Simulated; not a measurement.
## Run report: Ga₃₂As₁₅P₁₆, single-point calculation (part 1 of 2)

- system: Ga₃₂As₁₅P₁₆ (defect cell, 63 atoms in the cell)
- method: DFT PBE, scalar-relativistic, plane waves, PAW, spin-polarised

The structure derives from a Materials Project entry.

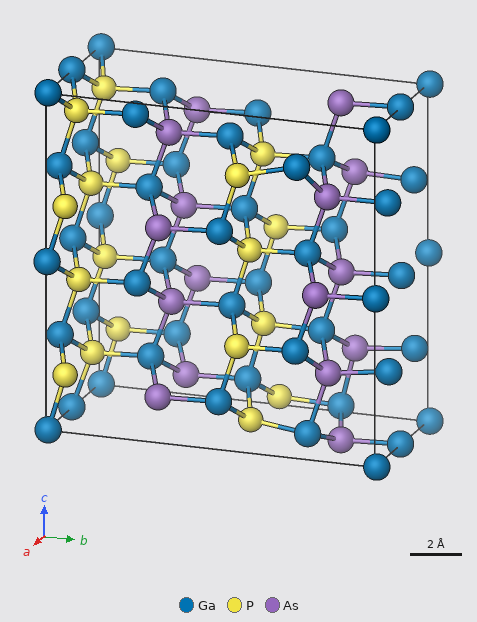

Figure 1. The structure as given in the input (ball-and-stick view of the cell of the calculation, seen slightly off an axis). An atom can appear more than once, as a periodic image.

Results in brief:

```tsv
quantity	value
outcome	converged
electrons treated	721
free energy	−206010.0789 eV
Fermi energy	7.874 eV
gap on the k-point mesh	none (metallic)
net moment of the cell	0.00 μB
integrated absolute moment	0.00 μB
largest force (length of the vector)	0.041 eV/Å
hardware	8 threads of Intel Xeon (Granite Rapids), 32 GiB of memory available, shared host
wall time	63 s (CPU time 8 min)
peak memory	11 GiB
```

Notes:

Warnings of the run: no lower state was ruled out. The k-point mesh may be coarse for a cell of this size, so the results may not be converged.

Input:
```yaml
crystal:
  lattice:
    - [-7.860437, 1.0e-06, 1.0e-06]
    - [1.965109, 1.134556, -12.83453]
    - [1.0e-06, -13.614677, 0.0]
  atoms:
    - { symbol: Ga, position: [0.6249171215, 0.4993306225, 0.8768233024] }
    - { symbol: Ga, position: [0.125369734, 0.5030654403, 0.8771596838] }
    - { symbol: Ga, position: [0.3757473769, 0.5031165376, 0.6275872434] }
    - { symbol: Ga, position: [0.2486272389, -0.0014698637, 0.7505676746] }
    - { symbol: Ga, position: [0.8760563417, 0.5075466354, 0.6292760213] }
    - { symbol: Ga, position: [0.7508605435, -0.0008101346, 0.7506711175] }
    - { symbol: Ga, position: [0.1261970765, 0.5050634026, 0.3752136793] }
    - { symbol: Ga, position: [0.0014199916, 0.003509057, 0.5006888658] }
    - { symbol: Ga, position: [0.6275118073, 0.5053135997, 0.3753216172] }
    - { symbol: Ga, position: [0.501478284, 0.0012414766, 0.5015144497] }
    - { symbol: Ga, position: [0.8769358531, 0.5050526292, 0.1236241271] }
    - { symbol: Ga, position: [0.7504715245, 0.0029424927, 0.2500760563] }
    - { symbol: Ga, position: [0.3753828318, 0.5128769257, 0.1234388006] }
    - { symbol: Ga, position: [0.2539313318, 0.0016635289, 0.2513541557] }
    - { symbol: Ga, position: [0.5036915094, -0.0014256821, 0.0015639582] }
    - { symbol: Ga, position: [0.0099788519, 0.0081824286, 0.0031899699] }
    - { symbol: Ga, position: [0.8164375865, 0.2424967921, 0.9390443957] }
    - { symbol: Ga, position: [0.3108897964, 0.244655133, 0.9391707513] }
    - { symbol: Ga, position: [0.5602056031, 0.2427697332, 0.6878632244] }
    - { symbol: Ga, position: [0.4311787735, 0.7475707012, 0.8125470792] }
    - { symbol: Ga, position: [0.0603259002, 0.2444840573, 0.6872096047] }
    - { symbol: Ga, position: [0.9247362583, 0.7503220971, 0.8526535796] }
    - { symbol: Ga, position: [0.3129115509, 0.2452512308, 0.437819249] }
    - { symbol: Ga, position: [0.1813904469, 0.7456244669, 0.565929181] }
    - { symbol: Ga, position: [0.8115917256, 0.2469729068, 0.4382537041] }
    - { symbol: Ga, position: [0.6879927509, 0.7456761412, 0.5647643749] }
    - { symbol: Ga, position: [0.0642954924, 0.2477351346, 0.1861664234] }
    - { symbol: Ga, position: [0.9372814023, 0.7480380864, 0.3086591877] }
    - { symbol: Ga, position: [0.5601392696, 0.2474185318, 0.187187651] }
    - { symbol: Ga, position: [0.4399602362, 0.7479138606, 0.3023288984] }
    - { symbol: Ga, position: [0.7244098605, 0.75140269, 0.0350865039] }
    - { symbol: Ga, position: [0.1501162823, 0.759968563, 0.0408050945] }
    - { symbol: P, position: [0.7699947409, 0.0561357961, 0.9231520936] }
    - { symbol: P, position: [0.2693992424, 0.0587488791, 0.9222402185] }
    - { symbol: P, position: [0.5149805461, 0.058773855, 0.6730704405] }
    - { symbol: P, position: [0.3908686748, 0.5614500118, 0.7983752523] }
    - { symbol: P, position: [0.0152364904, 0.0606265698, 0.6723962089] }
    - { symbol: P, position: [0.8896465114, 0.5646507367, 0.8030664975] }
    - { symbol: P, position: [0.2673235736, 0.0612884993, 0.422382761] }
    - { symbol: P, position: [0.1403247061, 0.5614666893, 0.5480628831] }
    - { symbol: P, position: [0.7658887018, 0.0621737358, 0.4220868319] }
    - { symbol: P, position: [0.6400541985, 0.5620094897, 0.5477523926] }
    - { symbol: P, position: [0.018228501, 0.0611340582, 0.1729043235] }
    - { symbol: P, position: [0.8915299297, 0.5632865945, 0.2958625017] }
    - { symbol: P, position: [0.516564266, 0.063429501, 0.1716564693] }
    - { symbol: P, position: [0.391737825, 0.5640818282, 0.296022876] }
    - { symbol: P, position: [0.6443010874, 0.5654921971, 0.0450726939] }
    - { symbol: P, position: [0.137216674, 0.5707503674, 0.0450792813] }
    - { symbol: As, position: [0.4512285719, 0.8087656474, 0.9857407336] }
    - { symbol: As, position: [0.7074405684, 0.8087726183, 0.7413769112] }
    - { symbol: As, position: [0.5802013424, 0.3069350714, 0.8604415993] }
    - { symbol: As, position: [0.1817904198, 0.8076343448, 0.7444083058] }
    - { symbol: As, position: [0.0795441981, 0.3109889402, 0.8594853631] }
    - { symbol: As, position: [0.4514936809, 0.8105067355, 0.4841220609] }
    - { symbol: As, position: [0.3280930433, 0.3115630997, 0.6100182476] }
    - { symbol: As, position: [0.9519286197, 0.8123006986, 0.4831062207] }
    - { symbol: As, position: [0.8273862964, 0.3144063949, 0.6115565463] }
    - { symbol: As, position: [0.1990376456, 0.811453926, 0.2236382054] }
    - { symbol: As, position: [0.0794055072, 0.3124015791, 0.3596694463] }
    - { symbol: As, position: [0.7113038039, 0.8121708508, 0.2195266734] }
    - { symbol: As, position: [0.578715833, 0.3139002935, 0.3594097359] }
    - { symbol: As, position: [0.8287979949, 0.3129101593, 0.1095384915] }
    - { symbol: As, position: [0.3291789832, 0.31775311, 0.1087059072] }
magnetization:
  spin_polarized: true
basis:
  ecutwfc: 420
  fft_grid_basis: typed
kpoints:
  mp_grid: { grid: [2, 1, 1] }
hamiltonian:
  xc: pbe
  pseudopotentials: { kind: paw }
scf:
  occupations: { method: gaussian, width: 0.05 }
  n_extra_bands: 23
output:
  forces: true
  stress: false
  eigenvalues: true
  bader: false
  write_density: false
  volumetric_format: npy
  populations: true
  band_densities:
    - { e_range: [-0.25, 0.25] }
    - { e_range: [-1.2, 0.0] }
    - { e_range: [0.0, 1.2] }
  dos:
    e_range: [-30, 8]
    de: 0.02
    method: { smearing: { sigma: 0.03, scheme: gaussian } }
    projected: { site_lists: { As: [As], Ga: [Ga], P: [P] } }
checkpoint:
  read: start.run
  write: ck
  compress: false
  write_wavefunctions: false
  write_every: 100000
```

Run as:
```bash
dft run input.yaml --threads 8 --pin off --max-ram 16384MiB --backend cpu --events-out ev --progress --plain --runs-dir out
```

What the program printed:
```
Warning: checkpoint.read: spin seed differs: saved 51d0e450e1c8…, current 4c33a39904eb…; the loaded state replaces the seed-built initial guess (but the starting_ns of a DFT+U solve that opens without the state's occupation matrices), so the run may converge into the producing seed's basin, or, where the symmetry group that follows from this deck's starting moments and starting_ns does not hold the saved magnetisation, lose that magnetisation at its first build. Where atoms have moved since the state was saved, this difference can also decide whether moments are moved with them. A self-consistent run of this deck without the state starts from its starting moments and, under a DFT+U term, its starting_ns
scf.n_extra_bands = 23 over 361 filled bands (N_el = 721.0): the run solves 384 bands
Engine: dft, x86_64-unknown-linux-gnu
Pseudopotentials: kind: paw
Pseudopotential: Ga, paw, valence charge 13, recommended cutoff 420 eV (normal), Ga.paw
Pseudopotential: P, paw, valence charge 5, recommended cutoff 420 eV (normal), P.paw
Pseudopotential: As, paw, valence charge 15, recommended cutoff 420 eV (normal), As.paw
Functional definition: PBE
  parameter kappa = 0.804
  parameter beta = 0.06672455060314922
  exchange = pbe_x(kappa = kappa, mu = beta*pi^2/3)
  correlation = pbe_c(beta = beta)
Crystal: 63 atoms, lattice volume = 1373.517 Å³
Basis set: ecut = 420 eV, 26857 PW (Γ), exchange–correlation on 108×180×192 points (8 copies of the dense FFT grid, shifted against one another)
Bands: 384, of which v1, the nominal top of the filled ones, is band 361 counted from 1 (360 counted from 0)
Symmetry: 1 space group operations
Space group: P1 (ITA 1), of the structure as read, at distance tolerance 1.1e-4 Å
k-points: 2
Non-local potential: Ga, projectors of the file, l = 0: 2, l = 1: 2, l = 2: 3, l = 3: 1
Non-local potential: P, projectors of the file, l = 0: 2, l = 1: 2, l = 2: 2
Non-local potential: As, projectors of the file, l = 0: 2, l = 1: 2, l = 2: 3, l = 3: 1
PAW form: soft (Blöchl's): semilocal exchange-correlation on the pseudo side does not see the compensation charge
PAW one-centre angular grid: Ga, 590 points (default); XC on 64 Gauss nodes
PAW one-centre angular grid: P, 110 points (default); XC on 64 Gauss nodes
PAW one-centre angular grid: As, 590 points (default); XC on 64 Gauss nodes
Initial density: read from a saved state, or passed on in memory by an earlier SCF of this step, an earlier step, the calling program or the single point that the run made first
Stability of the state it starts from, as read at its close in the collinear treatment: not read negative (Ritz values of 1 − χ₀K, real part plus size of imaginary part, from 0.90 to 0.97, by its mixing steps under no symmetry); its run was given moments
Initial wavefunctions: pseudopotential atomic-orbital guess
Functional: x = pbe(κ = 0.804, μ = 0.2195149727645171), c = pbe(β = 0.06672455060314922)
iter 1 solved again at ethr=2.35e-7 eV; its pass at ethr=3.10e-3 eV (dr2=1.69e-3 eV) is discarded
SCF iter   1: F=—  HF=-206010.078747 eV  |F-HF|=—  |Δ(HF+E_count)|=         —  Δρ=7.20e-7 (↑6.13e-7 ↓7.20e-7)  dr2=3.47e-8  dr2_m=4.82e-10  M=0.000 μB ∫|m|=0.000 μB  β_m=0.30  ethr=2.35e-7  ⟨swp⟩=4.0  Hψ=11316  notcnv=0
eigensolver tolerance schedule: the retry pair's looser diagonalisation over-reported the residual by 48730.28 of it (diagonalisation noise at an unbounded share of the residual, at the tolerance the schedule requests for it); recorded, not acted on — ethr = c·dr2/N_el stays at c = 1.0e-1
preconditioner: auto → Resta (q_TF=auto, 2.450 Å⁻¹)  ε∞=4.6  [insulator: Δε(μ)=0.922 eV  Ē_g=12.654 eV  σ=0.050 eV  W_gap=1.00  n_scr=330 (ndim 8)  ℏωp=23.9 eV  f_vac=0.033  D(μ)=0.00/eV (n_scr^D=0)  ε∞_Penn≈4.6]
spin=Collinear: Resta preconditioning applied to the charge; magnetization (m = ρ↑ − ρ↓) channel mixes plain (no charge-response kernel on spin).
SCF iter   2: F=—  HF=-206010.078867 eV  |F-HF|=—  |Δ(HF+E_count)|=   1.21e-4  Δρ=5.06e-7 (↑4.80e-7 ↓5.06e-7)  dr2=1.64e-8  dr2_m=2.74e-10  M=0.000 μB ∫|m|=0.000 μB  β_m=0.39  ethr=4.82e-12  ⟨swp⟩=10.0  Hψ=7088  notcnv=0
SCF iter   3: F=-206010.078867 eV  HF=-206010.078867 eV  |F-HF|=5.56e-9  |Δ(HF+E_count)|=   3.58e-9  Δρ=3.33e-7 (↑3.26e-7 ↓3.33e-7)  dr2=7.92e-9  dr2_m=9.75e-11  M=0.000 μB ∫|m|=0.000 μB  ethr=2.28e-12  ⟨swp⟩=1.0  Hψ=4206  notcnv=0
SCF 1 converged in 3 iterations: F = -206010.078867 eV  dr2 = 7.92e-9
  greatest PAW one-centre occupation: 0.999 electrons in one spin orbital (limit 2), on the As atom at site 48 (counted from 0), in its partial waves of l = 2
NSCF: frozen V_eff on 2 k-points
SCF converged after 3 iterations
Magnetization: 0.0000 μB (360.5000 up, 360.5000 down)
Absolute magnetization: 0.0000 μB (∫|ρ↑−ρ↓|, with the PAW one-centre terms)
Spin contamination: 0.0000 ħ² per cell (⟨S²⟩ above its minimum at these occupations)
Per-site moments (μB) at R_I (Å): [(-5.5706489424747354e-8, 0.9788017752896343), (-4.8957093715015014e-8, 0.9794240988421704), (-1.3111310712931742e-8, 0.9816988498800441), (-4.854378913243815e-8, 0.9889227818802537), (-1.8108586386298753e-8, 0.9858117754673955), (-5.19401642720577e-8, 0.9877718876175656), (-6.633260165316317e-9, 0.9857215906106559), (-2.5465382809734834e-8, 0.9851461077758361), (-1.281029816325085e-8, 0.9863459683394366), (-2.4291515969881948e-8, 0.9848324961499698), (-4.5501911634768344e-8, 0.9838902690070389), (-3.477205237498175e-8, 0.9870333790515248), (-1.9454614702050302e-8, 0.9834493397618684), (-4.522621989614051e-8, 0.9845892766543357), (-7.294865845146375e-8, 0.9866336411999033), (-1.0159213498472669e-6, 0.9698829668533492), (-3.017931760976007e-8, 0.9866427087307977), (-1.8332480077263353e-8, 0.9843988926445992), (-2.2178201686136603e-8, 0.9741269428324739), (-1.2192368710643287e-7, 0.9856032867795785), (-1.8862485631907503e-8, 0.9733946286794097), (-9.79339782651799e-7, 1.0021594368628777), (-1.4898901465837892e-8, 0.9739445577860061), (-1.5250534129038686e-8, 0.9752121717975153), (-2.2424192135844596e-9, 0.9783826209856626), (-1.637954381882477e-8, 0.9724453020169376), (-4.773021304151735e-9, 0.9879969112041197), (-5.99807082979032e-8, 0.9782293355798287), (-1.2177047131911583e-8, 0.9741150375855594), (-4.953813432377727e-10, 0.9745946783464171), (-7.109400529432799e-7, 1.0005621513286533), (-7.4865030510258e-7, 1.014224702045082), (6.563017686623003e-7, 0.9770743275339011), (6.379273491458116e-7, 0.9698893008032305), (1.0822312748871044e-7, 0.9741269428324739), (-5.155066556827865e-8, 0.9816988498800441), (1.3964690361769266e-10, 0.9733946286794097), (5.859695821711199e-7, 0.9829189655519553), (5.509376193570121e-8, 0.9739445577860061), (2.8237711595208856e-8, 0.9752121717975153), (8.68249384886254e-8, 0.9783826209856626), (-1.0188004349115968e-8, 0.9724453020169376), (6.120670870827105e-7, 0.9698829668533492), (-1.1379838341174673e-8, 0.9782293355798287), (-5.182774102219843e-8, 0.9741150375855594), (-3.409307571795638e-8, 0.9745946783464171), (5.667860765569416e-7, 0.9788017752896343), (5.334278070574434e-7, 0.9794240988421704), (9.028292337396992e-7, 0.9981908726345883), (6.851682454696349e-7, 1.0022121793102123), (1.2161178660079254e-7, 0.9988112877508987), (7.043619776474501e-7, 1.002419172020912), (7.543075458198317e-8, 0.9984685887418815), (2.2492681423143804e-7, 1.0098587614270575), (3.9459201031044906e-8, 0.9997255144184785), (1.2947482710520543e-7, 1.0035739776584385), (9.75093629738012e-8, 1.0028591917180694), (5.985950797210723e-7, 1.0028230773740865), (8.22595194860768e-8, 1.00310399417112), (6.412152725291959e-7, 1.0062631702035896), (2.1261850135755126e-8, 1.0000985222182497), (6.437671273186772e-8, 0.9970212349868753), (7.009336076784609e-8, 0.996154490212803)]
Free energy (F): -206010.078867 eV
Harris-Foulkes:  -206010.078867 eV  (|F-HF|=5.56e-9)
Internal energy: -206010.078867 eV  (E = F + TS)
E sigma→0 (E₀):  -206010.078867 eV
Fermi energy:    7.874289 eV
--- Per-component energies (eV) ---
  E_band       = -5856.057676
  E_kinetic    = 6367.891892
  E_local      = -100359.537816  (includes V_loc(G=0)·N_el)
  E_nonlocal   = 4076.512291
  E_hartree    = 48940.158502
  E_xc         = -4377.412031
  E_vxc        = -4009.805549  (∫ρ·V_xc dr)
  E_paw        = -100287.861625  (= ΣΔE_a)
  E_vpaw       = -9811.415313  (= ΣTr[D̂ρ^β])
  E_aug_tail   = -0.003573  (compensation charges beyond the density's cutoff)
  E_ewald      = -60369.826507
  E_smearing   = -0.000000  (= −TS)
  E_closure    = 0.000000  (closes the sum)
  Σ components = -206010.078867   (vs F -206010.078867, Δ=0.00e0)
--- Forces (eV/Å), atoms counted from 1 ---
  atom   1  Ga    -0.00153354    -0.00310836    -0.02004708
  atom   2  Ga     0.00558876    -0.00566792    -0.00517296
  atom   3  Ga    -0.00229910     0.00435815    -0.00302473
  atom   4  Ga    -0.00381589     0.00165602     0.00108597
  atom   5  Ga     0.00088125     0.00380030     0.00540212
  atom   6  Ga     0.00046773     0.00707652     0.00311789
  atom   7  Ga    -0.00326290     0.00291127     0.00051109
  atom   8  Ga    -0.00184939     0.00040648     0.00430618
  atom   9  Ga     0.00433409    -0.00102437    -0.00224784
  atom  10  Ga    -0.00007813     0.00844845    -0.00662958
  atom  11  Ga    -0.00132540     0.00729830    -0.00438727
  atom  12  Ga     0.00094603    -0.00007024     0.01238184
  atom  13  Ga     0.00145034     0.00583679     0.02377942
  atom  14  Ga    -0.00218411     0.00442294     0.00677681
  atom  15  Ga     0.00911611    -0.01161948     0.00066639
  atom  16  Ga     0.02731946     0.01292814    -0.00905355
  atom  17  Ga     0.01839172     0.00644745    -0.01184538
  atom  18  Ga    -0.00579359     0.00881764    -0.00920803
  atom  19  Ga    -0.00511925    -0.00053329     0.00427947
  atom  20  Ga    -0.00269679     0.00542084     0.00036786
  atom  21  Ga     0.00110956    -0.00303123     0.00117712
  atom  22  Ga    -0.02817288    -0.02794408    -0.01048847
  atom  23  Ga     0.00608080     0.00481674     0.00673599
  atom  24  Ga    -0.00127573    -0.01374548    -0.00379167
  atom  25  Ga    -0.00533865     0.00210533     0.00583633
  atom  26  Ga    -0.00300193    -0.00556185    -0.00066219
  atom  27  Ga     0.00535694    -0.01069558     0.00515276
  atom  28  Ga     0.00216078    -0.00002507    -0.00019781
  atom  29  Ga    -0.00444416     0.00356715     0.00175820
  atom  30  Ga    -0.00470671    -0.01819238    -0.00300651
  atom  31  Ga    -0.00190214    -0.02379195    -0.03047777
  atom  32  Ga    -0.00309564     0.00837128     0.02854594
  atom  33  P     -0.01868442    -0.00559021     0.00193267
  atom  34  P      0.01043444     0.00049606     0.01707547
  atom  35  P      0.00425377    -0.00117917    -0.00934331
  atom  36  P      0.00006406    -0.00316692    -0.00181846
  atom  37  P     -0.00118306     0.00282752    -0.00115392
  atom  38  P      0.00097570    -0.00547351     0.00237572
  atom  39  P      0.00033783    -0.00303423    -0.00485195
  atom  40  P     -0.00460485     0.00071127    -0.00103290
  atom  41  P      0.00631474    -0.00363111    -0.00961274
  atom  42  P      0.00471675     0.00016792    -0.00126086
  atom  43  P      0.00171085     0.00919391     0.01516625
  atom  44  P     -0.00088742     0.00375089    -0.00503302
  atom  45  P     -0.00429182    -0.00377516     0.00291608
  atom  46  P      0.00079132    -0.00602491    -0.00774777
  atom  47  P      0.00295099     0.00408137     0.00455460
  atom  48  P     -0.00644340    -0.00269453    -0.00827898
  atom  49  As     0.00192611     0.00274857     0.00416357
  atom  50  As    -0.00866170    -0.01097982     0.00559290
  atom  51  As    -0.00196419    -0.00435607     0.00013010
```
